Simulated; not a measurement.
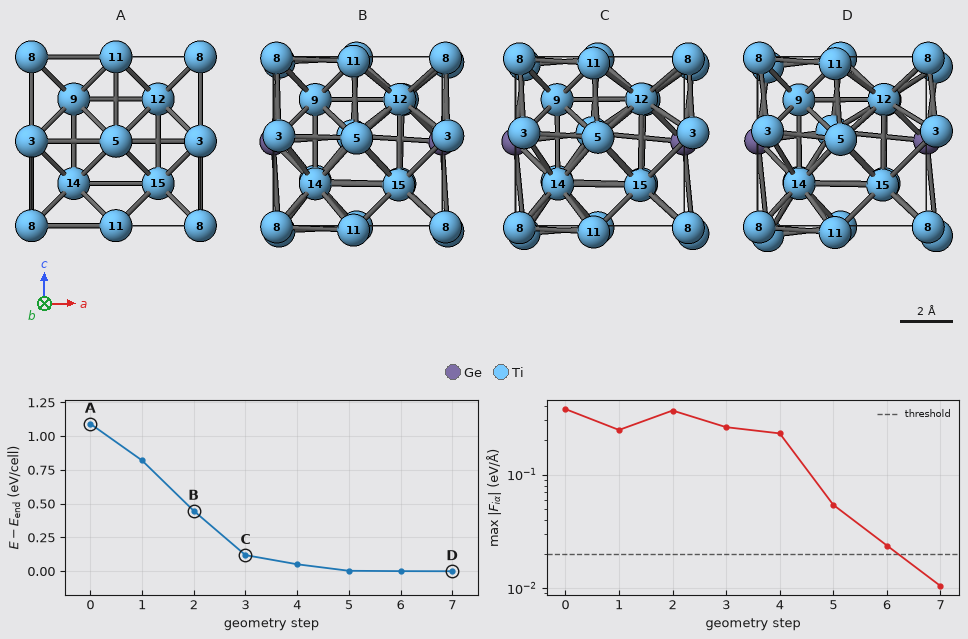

Frames of a relaxation of a defect cell of composition Ti$_{14}$Ge, marked on the history of the run. A ball-and-stick model of the cell of the calculation (origin shifted), seen along the b axis.

Case: Ge on a Ti site beside a Ti vacancy, charge +0, atoms relaxed.

Method: DFT PBE, scalar-relativistic, plane waves, PAW.

Input
```yaml
crystal:
  lattice:
    - [6.511011052, 0.0, 0.0]
    - [0.0, 6.511011052, 0.0]
    - [0.0, 0.0, 6.511011052]
  atoms:
    - { symbol: Ge, position: [0.0, 0.0, 0.0] }
    - { symbol: Ti, position: [0.5, 0.0, 0.0] }
    - { symbol: Ti, position: [0.0, 0.5, 0.0] }
    - { symbol: Ti, position: [0.0, 0.0, 0.5] }
    - { symbol: Ti, position: [0.5, 0.5, 0.0] }
    - { symbol: Ti, position: [0.5, 0.0, 0.5] }
    - { symbol: Ti, position: [0.75, 0.25, 0.25] }
    - { symbol: Ti, position: [0.0, 0.5, 0.5] }
    - { symbol: Ti, position: [0.25, 0.75, 0.25] }
    - { symbol: Ti, position: [0.25, 0.25, 0.75] }
    - { symbol: Ti, position: [0.5, 0.5, 0.5] }
    - { symbol: Ti, position: [0.75, 0.75, 0.25] }
    - { symbol: Ti, position: [0.75, 0.25, 0.75] }
    - { symbol: Ti, position: [0.25, 0.75, 0.75] }
    - { symbol: Ti, position: [0.75, 0.75, 0.75] }
basis:
  ecutwfc: 420
  xc_grid: 2
kpoints:
  mp_grid: { grid: [4, 4, 4], shift: [0.5, 0.5, 0.5] }
hamiltonian:
  xc: pbe
scf:
  occupations: { method: gaussian, width: 0.1 }
output:
  forces: true
  stress: false
  eigenvalues: true
  write_density: true
  write_potential: true
  elf: true
  volumetric_format: npy
relax:
  adjacent_minimum: "off"
  f_tol: 0.02
  max_steps: 60
```

Run as
```bash
dft run input.yaml --threads 4 --pin off --max-ram 10240MiB --backend cpu --events-out ev --progress --plain --runs-dir out
```

What happens along the run?

The largest moves, 0.67 Å, are those of Ti2, Ti3 and Ti4. Ti2 goes along [−1 1 1]. By element the largest moves are Ti 0.67 Å, Ge 0.03 Å. The cell doesn't change. Among the contacts that change: Ti2–Ti15 2.819 → 3.528 Å, Ge1–Ti2 3.256 → 3.698 Å, Ti2–Ti5 3.256 → 2.855 Å, Ge1–Ti2 (another image) 3.256 → 2.898 Å. The energy falls by 1.092 eV per cell of the calculation in 7 geometry steps. The largest force component goes from 0.38 to 0.01 eV/Å. From step 0 to 2: Ti atoms move most (0.36 Å), energy −0.645 eV per cell of the calculation. From step 2 to 3: Ti atoms move most (0.20 Å), energy −0.328 eV per cell of the calculation. From step 3 to 7: Ti atoms move most (0.12 Å), energy −0.120 eV per cell of the calculation.

```csv
step,"E − E(0), meV/atom","largest force component, eV/Å"
0,0.00,0.3761
1,-18.09,0.2464
2,-42.99,0.3651
3,-64.83,0.2607
4,-69.36,0.2298
5,-72.57,0.0541
6,-72.74,0.0238
7,-72.80,0.0105
```

Limits of the set-up: the periodic images lie only 6.5 Å apart, so the values are limited by the cell's size.

Cost: a run of the PBE relaxation behind this (15 atoms in its input) needed 58 s (wall time) on 4 threads of Intel Xeon Platinum 8488C (Sapphire Rapids), with a peak memory of 1 GiB. The host was shared with other jobs. The program was a development build.
